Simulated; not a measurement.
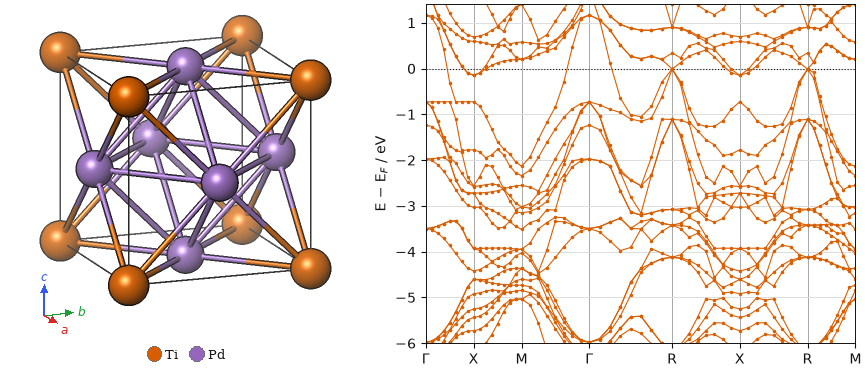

Write a caption that states what the plot shows.

Band structure of TiPd3, space group Pm-3m, 4 atoms in the cell, beside the structure. DFT, r2SCAN, PAW with the program's default frozen-core files, scalar-relativistic, no spin polarisation, 11×11×11 k mesh. Energies are counted from the Fermi level. The path runs straight from each named point to the next.

A metal: bands cross the Fermi level along this path. At M the nearest levels lie 2.13 eV below and 0.20 eV above the Fermi level.

The run behind this (4 atoms in its input) took 48 s (wall time) on one thread (processor not recorded). The program was a development build.
